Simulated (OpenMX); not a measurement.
# SiTe2 (P-3m1) in OpenMX: reference runs

How does SiTe2 come out in PBE? The cell is run as given and disturbed.

Program: OpenMX 3.8.5. These are calculated values, not measurements. Logs are shortened: lines on timing, memory, paths and dates and some standing lists are left out, and cuts for length are marked.

### Step 1. The structure

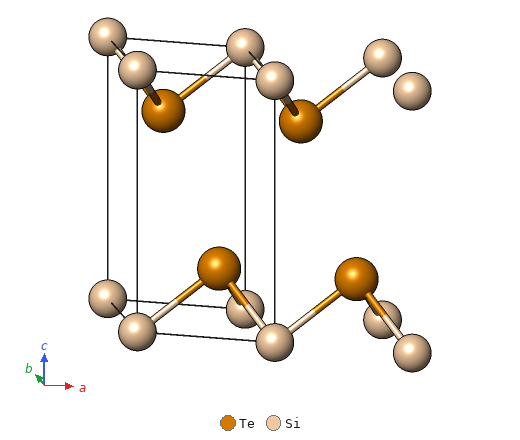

The structure, seen slightly off an axis (tellurium orange, silicon light orange).

The cell comes from a database or a generator and needn't be the stable form of this composition.

### Step 2. Single point, PBE

The input, SiTe2.dat:

```
System.CurrrentDirectory             ./
System.Name                          SiTe2
DATA.PATH                            ./DFT_DATA13
level.of.stdout                      1
level.of.fileout                     1
Species.Number                       2
<Definition.of.Atomic.Species
  Te  Te7.0-s3p2d2f1         Te_PBE13
  Si  Si7.0-s2p2d1           Si_PBE13
Definition.of.Atomic.Species>

Atoms.Number                         3
Atoms.SpeciesAndCoordinates.Unit     FRAC
<Atoms.SpeciesAndCoordinates
    1  Te    0.6666666667    0.3333333333    0.2265916000   8.000  8.000
    2  Te    0.3333333333    0.6666666667    0.7734084000   8.000  8.000
    3  Si    0.0000000000    0.0000000000    0.0000000000   2.000  2.000
Atoms.SpeciesAndCoordinates>

Atoms.UnitVectors.Unit               Ang
<Atoms.UnitVectors
     3.8004703723    0.0000000000    0.0000000000
    -1.9002351861    3.2913038887    0.0000000000
     0.0000000000    0.0000000000    7.0790864000
Atoms.UnitVectors>

scf.XcType                           GGA-PBE
scf.SpinPolarization                 off
scf.ElectronicTemperature            580.226
scf.energycutoff                     500.0
scf.maxIter                          100
scf.EigenvalueSolver                 band
scf.Kgrid                            9 9 5
scf.Mixing.Type                      rmm-diisk
scf.Init.Mixing.Weight               0.05
scf.Min.Mixing.Weight                0.001
scf.Max.Mixing.Weight                0.3
scf.Mixing.History                   25
scf.Mixing.StartPulay                8
scf.criterion                        1.0e-8
scf.stress.tensor                    on
MD.Type                              nomd
```

Potentials or basis: OpenMX 2013 PBE set, Te7.0-s3p2d2f1, Si7.0-s2p2d1, grid cutoff 500 Ry.

Command:

```sh
openmx SiTe2.dat -nt 1 > SiTe2.std
```

SiTe2.out:

```text
Required cutoff energy (Ryd) for 3D-grids = 500.0000
      Used cutoff energy (Ryd) for 3D-grids = 516.6437, 516.6437, 508.2649
  Num. of grids of a-, b-, and c-axes = 45, 45, 96

  Num.Grid1.    45
  Num.Grid2.    45
  Num.Grid3.    96

  Cell_Volume =    597.556609364698 (Bohr^3)
  GridVol     =      0.003073850871 (Bohr^3)
  Cell vectors (bohr) of the grid cell (gtv)
    gtv_a =  0.159596614030,  0.000000000000,  0.000000000000
    gtv_b = -0.079798307013,  0.138214722106,  0.000000000000
    gtv_c =  0.000000000000,  0.000000000000,  0.139349307765
    |gtv_a| =  0.159596614030
    |gtv_b| =  0.159596614028
    |gtv_c| =  0.139349307765

***********************************************************

***********************************************************
                  SCF history at MD= 1
***********************************************************

   SCF=   1  NormRD=  1.000000000000  Uele= -35.431443482005
   SCF=   2  NormRD=  1.770951255919  Uele= -35.414605143889
   SCF=   3  NormRD=  1.734840424020  Uele= -35.410623941451
   SCF=   4  NormRD=  0.908610368971  Uele= -35.322071635340
   SCF=   5  NormRD=  0.563815318439  Uele= -35.333305458771
   SCF=   6  NormRD=  0.382265838679  Uele= -35.368951210113
   SCF=   7  NormRD=  0.268064581590  Uele= -35.405083481840
   SCF=   8  NormRD=  0.190301603117  Uele= -35.435001739927
   SCF=   9  NormRD=  0.020288124161  Uele= -35.519846988482
   SCF=  10  NormRD=  0.018538365431  Uele= -35.521585631889
   SCF=  11  NormRD=  0.001583258300  Uele= -35.519218219540
   SCF=  12  NormRD=  0.000230903453  Uele= -35.519264778225
   SCF=  13  NormRD=  0.000015586201  Uele= -35.519266393173
   SCF=  14  NormRD=  0.000003048262  Uele= -35.519273432381
   SCF=  15  NormRD=  0.000000277060  Uele= -35.519274272003
   SCF=  16  NormRD=  0.000000024280  Uele= -35.519274086339
   SCF=  17  NormRD=  0.000000006853  Uele= -35.519274085376

***********************************************************
        Total energy (Hartree) at MD = 1
***********************************************************

  Uele.        -35.519274085376

  Ukin.        127.747131039449
  UH0.       -1378.496282268138
  UH1.           0.033103071867
  Una.        -100.857934588118
  Unl.         -31.542588676806
  Uxc0.        -17.183572641260
  Uxc1.        -17.183572641260
  Ucore.      1215.653614409106
  Uhub.          0.000000000000
  Ucs.           0.000000000000
  Uzs.           0.000000000000
  Uzo.           0.000000000000
  Uef.           0.000000000000
  UvdW           0.000000000000
  Utot.       -201.830102295160

[... 182 lines left out ...]
    2   Te          Up spin      Down spin     Sum           Diff
            multiple
  s           0    0.966498629  0.966498629   1.932997257   0.000000000
   sum over m      0.966498629  0.966498629   1.932997257   0.000000000
  s           1   -0.000179948 -0.000179948  -0.000359897   0.000000000
   sum over m     -0.000179948 -0.000179948  -0.000359897   0.000000000
  s           2   -0.003951715 -0.003951715  -0.007903430   0.000000000
   sum over m     -0.003951715 -0.003951715  -0.007903430   0.000000000
   sum over m+mul  0.962366965  0.962366965   1.924733931   0.000000000
  px          0    0.679898185  0.679898185   1.359796369   0.000000000
  py          0    0.680513607  0.680513607   1.361027214   0.000000000
  pz          0    0.735039580  0.735039580   1.470079161   0.000000000
   sum over m      2.095451372  2.095451372   4.190902743   0.000000000
  px          1   -0.000138132 -0.000138132  -0.000276263   0.000000000
  py          1   -0.000145450 -0.000145450  -0.000290901   0.000000000
  pz          1   -0.001343138 -0.001343138  -0.002686277   0.000000000
   sum over m     -0.001626720 -0.001626720  -0.003253441   0.000000000
   sum over m+mul  2.093824651  2.093824651   4.187649303   0.000000000
  d3z^2-r^2   0    1.000247726  1.000247726   2.000495453   0.000000000
  dx^2-y^2    0    1.000163628  1.000163628   2.000327257   0.000000000
  dxy         0    1.000185854  1.000185854   2.000371709   0.000000000
  dxz         0    1.000297450  1.000297450   2.000594901   0.000000000
  dyz         0    1.000296437  1.000296437   2.000592874   0.000000000
   sum over m      5.001191097  5.001191097  10.002382193   0.000000000
  d3z^2-r^2   1    0.031623417  0.031623417   0.063246834   0.000000000
  dx^2-y^2    1    0.047381631  0.047381631   0.094763262   0.000000000
  dxy         1    0.047332126  0.047332126   0.094664252   0.000000000
  dxz         1    0.045791272  0.045791272   0.091582544   0.000000000
  dyz         1    0.045789938  0.045789938   0.091579875   0.000000000
   sum over m      0.217918384  0.217918384   0.435836768   0.000000000
   sum over m+mul  5.219109481  5.219109481  10.438218961   0.000000000
  f5z^2-3r^2  0    0.001402113  0.001402113   0.002804226   0.000000000
  f5xz^2-xr^2 0    0.008034165  0.008034165   0.016068329   0.000000000
  f5yz^2-yr^2 0    0.008018702  0.008018702   0.016037404   0.000000000
  fzx^2-zy^2  0    0.006976301  0.006976301   0.013952602   0.000000000
  fxyz        0    0.006980170  0.006980170   0.013960341   0.000000000
  fx^3-3*xy^2 0    0.004547783  0.004547783   0.009095566   0.000000000
  f3yx^2-y^3  0    0.001914611  0.001914611   0.003829222   0.000000000
   sum over m      0.037873845  0.037873845   0.075747690   0.000000000
   sum over m+mul  0.037873845  0.037873845   0.075747690   0.000000000

    3   Si          Up spin      Down spin     Sum           Diff
            multiple
  s           0    0.512748813  0.512748813   1.025497626   0.000000000
   sum over m      0.512748813  0.512748813   1.025497626   0.000000000
  s           1    0.016687845  0.016687845   0.033375691   0.000000000
   sum over m      0.016687845  0.016687845   0.033375691   0.000000000
   sum over m+mul  0.529436658  0.529436658   1.058873316   0.000000000
  px          0    0.225279316  0.225279316   0.450558632   0.000000000
  py          0    0.225428617  0.225428617   0.450857233   0.000000000
  pz          0    0.234144056  0.234144056   0.468288112   0.000000000
   sum over m      0.684851988  0.684851988   1.369703977   0.000000000
  px          1   -0.009254666 -0.009254666  -0.018509332   0.000000000
  py          1   -0.009246623 -0.009246623  -0.018493246   0.000000000
  pz          1   -0.010854997 -0.010854997  -0.021709994   0.000000000
   sum over m     -0.029356286 -0.029356286  -0.058712573   0.000000000
   sum over m+mul  0.655495702  0.655495702   1.310991404   0.000000000
  d3z^2-r^2   0    0.016106266  0.016106266   0.032212532   0.000000000
  dx^2-y^2    0    0.030197215  0.030197215   0.060394429   0.000000000
  dxy         0    0.030183266  0.030183266   0.060366532   0.000000000
  dxz         0    0.056104315  0.056104315   0.112208631   0.000000000
  dyz         0    0.056126693  0.056126693   0.112253387   0.000000000
   sum over m      0.188717755  0.188717755   0.377435510   0.000000000
   sum over m+mul  0.188717755  0.188717755   0.377435510   0.000000000

***********************************************************
       xyz-coordinates (Ang) and forces (Hartree/Bohr)
***********************************************************

<coordinates.forces
  3
    1    Te     1.90024   1.09710   1.60406  -0.000000441951  0.000006097622  0.006463793853
    2    Te    -0.00000   2.19420   5.47502   0.000000442000 -0.000006097622 -0.006463793853
    3    Si     0.00000   0.00000   0.00000  -0.000000000049 -0.000000000000 -0.000000000002
coordinates.forces>

***********************************************************
       Fractional coordinates of the final structure
***********************************************************

     1     Te     0.66666666670000   0.33333333330000   0.22659160000000
     2     Te     0.33333333330000   0.66666666670000   0.77340840000000
     3     Si     0.00000000000000   0.00000000000000   0.00000000000000
```

SiTe2.std:

```text
*******************************************************
 Welcome to OpenMX   Ver. 3.8.5
 Copyright (C), 2002-2014, T. Ozaki
 OpenMX comes with ABSOLUTELY NO WARRANTY.
 This is free software, and you are welcome to
 redistribute it under the constitution of the GNU-GPL.
*******************************************************
[... 223 lines left out ...]
  Uzs   =       0.000000000000
  Uzo   =       0.000000000000
  Uef   =       0.000000000000
  UvdW  =       0.000000000000
  Utot  =    -201.830102295160

*******************************************************
             MD or geometry opt. at MD = 1
*******************************************************

outputting data on grids to files...

The calculation was normally finished.
```

Run time: 5 min. Hardware: 1 thread of Intel Xeon Platinum 8488C (Sapphire Rapids), shared host; peak memory 1.3 GiB.

Results:

| Quantity | Value |
| --- | --- |
| Free energy | -5492.0884 eV |
| Pressure | 1.3 GPa |
| Largest force | 0.332 eV/Å |
| Band gap on the k mesh | none (metal or under the smearing width) |
| Mulliken charges | Te -0.63; Si +1.25 e |

Forces on the atoms (eV/Å):
```
Te   0.000  0.000  0.332
Te   0.000  0.000 -0.332
Si   0.000  0.000  0.000
```

Levels at points of the mesh, in eV from the Fermi level:
```
           k point  band 16  band 17  band 18  band 19  band 20  band 21
(0.00, 0.00, 0.00)    -0.67    -0.15    -0.15     1.16     3.18     3.30
```

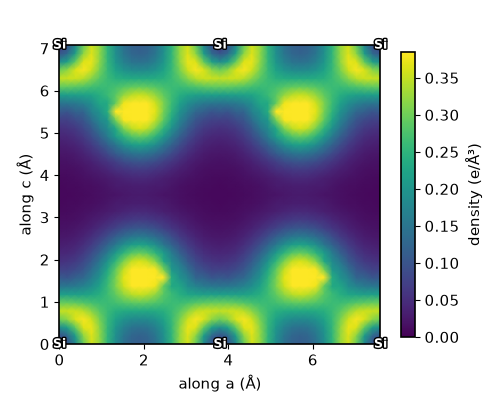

Electron density as the program wrote it (valence pseudo-density) in the ac plane at y = 0.000 (fractional), which holds Si.

Caveat: Mulliken charges move with the basis; this functional lacks dispersion, which binds the layers, so the pressure and a relaxed spacing across them are unreliable; the basis of atomic orbitals isn't converged, which shifts pressures, moduli and gaps.

### Step 3. Single point, PBE (atoms moved at random, drawn with an rms of 0.05 Å)

Changes to SiTe2.dat since step 2:

```diff
@@ -4,3 +4,3 @@
 level.of.stdout                      1
-level.of.fileout                     1
+level.of.fileout                     0
 Species.Number                       2
@@ -14,5 +14,5 @@
 <Atoms.SpeciesAndCoordinates
-    1  Te    0.6666666667    0.3333333333    0.2265916000   8.000  8.000
-    2  Te    0.3333333333    0.6666666667    0.7734084000   8.000  8.000
-    3  Si    0.0000000000    0.0000000000    0.0000000000   2.000  2.000
+    1  Te    0.6856690000    0.3446050000    0.2295410000   8.000  8.000
+    2  Te    0.3173730000    0.6601390000    0.7723520000   8.000  8.000
+    3  Si    0.0031700000    0.0046700000   -0.0004470000   2.000  2.000
 Atoms.SpeciesAndCoordinates>
```

Potentials or basis: OpenMX 2013 PBE set, Te7.0-s3p2d2f1, Si7.0-s2p2d1, grid cutoff 500 Ry.

Command:

```sh
openmx SiTe2.dat -nt 1 > SiTe2.std
```

SiTe2.out:

```text
Required cutoff energy (Ryd) for 3D-grids = 500.0000
      Used cutoff energy (Ryd) for 3D-grids = 516.6437, 516.6437, 508.2649
  Num. of grids of a-, b-, and c-axes = 45, 45, 96

  Num.Grid1.    45
  Num.Grid2.    45
  Num.Grid3.    96

  Cell_Volume =    597.556609364698 (Bohr^3)
  GridVol     =      0.003073850871 (Bohr^3)
  Cell vectors (bohr) of the grid cell (gtv)
    gtv_a =  0.159596614030,  0.000000000000,  0.000000000000
    gtv_b = -0.079798307013,  0.138214722106,  0.000000000000
    gtv_c =  0.000000000000,  0.000000000000,  0.139349307765
    |gtv_a| =  0.159596614030
    |gtv_b| =  0.159596614028
    |gtv_c| =  0.139349307765

***********************************************************

***********************************************************
                  SCF history at MD= 1
***********************************************************

   SCF=   1  NormRD=  1.000000000000  Uele= -35.421589732099
   SCF=   2  NormRD=  1.776023070936  Uele= -35.402726585971
   SCF=   3  NormRD=  1.739867104834  Uele= -35.398635726137
   SCF=   4  NormRD=  0.908423449024  Uele= -35.307346876069
   SCF=   5  NormRD=  0.564098708670  Uele= -35.319319010634
   SCF=   6  NormRD=  0.383165005615  Uele= -35.356112434829
   SCF=   7  NormRD=  0.268796007374  Uele= -35.392949211219
   SCF=   8  NormRD=  0.190775931164  Uele= -35.423297227921
   SCF=   9  NormRD=  0.019755663172  Uele= -35.509183556895
[... 254 lines left out ...]
   sum over m+mul  0.038377802  0.038377802   0.076755604   0.000000000

    3   Si          Up spin      Down spin     Sum           Diff
            multiple
  s           0    0.517436081  0.517436081   1.034872162   0.000000000
   sum over m      0.517436081  0.517436081   1.034872162   0.000000000
  s           1    0.016669130  0.016669130   0.033338259   0.000000000
   sum over m      0.016669130  0.016669130   0.033338259   0.000000000
   sum over m+mul  0.534105211  0.534105211   1.068210422   0.000000000
  px          0    0.226888342  0.226888342   0.453776684   0.000000000
  py          0    0.225517435  0.225517435   0.451034870   0.000000000
  pz          0    0.233600016  0.233600016   0.467200032   0.000000000
   sum over m      0.686005793  0.686005793   1.372011586   0.000000000
  px          1   -0.010029190 -0.010029190  -0.020058380   0.000000000
  py          1   -0.009037457 -0.009037457  -0.018074913   0.000000000
  pz          1   -0.011251766 -0.011251766  -0.022503531   0.000000000
   sum over m     -0.030318412 -0.030318412  -0.060636824   0.000000000
   sum over m+mul  0.655687381  0.655687381   1.311374761   0.000000000
  d3z^2-r^2   0    0.015897120  0.015897120   0.031794241   0.000000000
  dx^2-y^2    0    0.029264230  0.029264230   0.058528459   0.000000000
  dxy         0    0.029542988  0.029542988   0.059085976   0.000000000
  dxz         0    0.053195525  0.053195525   0.106391051   0.000000000
  dyz         0    0.057206782  0.057206782   0.114413564   0.000000000
   sum over m      0.185106645  0.185106645   0.370213291   0.000000000
   sum over m+mul  0.185106645  0.185106645   0.370213291   0.000000000

***********************************************************
       xyz-coordinates (Ang) and forces (Hartree/Bohr)
***********************************************************

<coordinates.forces
  3
    1    Te     1.95103   1.13420   1.62494  -0.003034649522 -0.001381232828  0.002941574362
    2    Te    -0.04825   2.17272   5.46755   0.003228346891  0.002218136623 -0.005149918574
    3    Si     0.00317   0.01537   7.07592  -0.000267427662 -0.000825985112  0.001960817884
coordinates.forces>

***********************************************************
       Fractional coordinates of the final structure
***********************************************************

     1     Te     0.68566900000000   0.34460500000000   0.22954100000000
     2     Te     0.31737300000000   0.66013900000000   0.77235200000000
     3     Si     0.00317000000000   0.00467000000000   0.99955300000000
```

SiTe2.std:

```text
*******************************************************
 Welcome to OpenMX   Ver. 3.8.5
 Copyright (C), 2002-2014, T. Ozaki
 OpenMX comes with ABSOLUTELY NO WARRANTY.
 This is free software, and you are welcome to
 redistribute it under the constitution of the GNU-GPL.
*******************************************************
[... 224 lines left out ...]
  Uzs   =       0.000000000000
  Uzo   =       0.000000000000
  Uef   =       0.000000000000
  UvdW  =       0.000000000000
  Utot  =    -201.829963126683

*******************************************************
             MD or geometry opt. at MD = 1
*******************************************************

outputting data on grids to files...

The calculation was normally finished.
```

Run time: 4.5 min. Hardware: 1 thread of Intel Xeon Platinum 8488C (Sapphire Rapids), shared host; peak memory 1.3 GiB.

Results:

| Quantity | Value |
| --- | --- |
| Free energy | -5492.0844 eV |
| Pressure | 0.9 GPa |
| Largest force | 0.333 eV/Å |
| Band gap on the k mesh | none (metal or under the smearing width) |
| Mulliken charges | Te -0.62, -0.63; Si +1.25 e |

Forces on the atoms (eV/Å):
```
Te  -0.156 -0.071  0.151
Te   0.166  0.114 -0.265
Si  -0.014 -0.042  0.101
```

Levels at points of the mesh, in eV from the Fermi level:
| k point | band 14 | band 15 | band 16 | band 17 | band 18 | band 19 | band 20 | band 21 | band 22 | band 23 |
| --- | --- | --- | --- | --- | --- | --- | --- | --- | --- | --- |
| (0.00, 0.00, 0.00) | -1.04 | -0.84 | -0.42 | -0.13 | -0.12 | 1.12 | 2.94 | 3.35 | 3.48 | 5.18 |

Caveat: Mulliken charges move with the basis; the basis of atomic orbitals isn't converged, which shifts pressures, moduli and gaps.
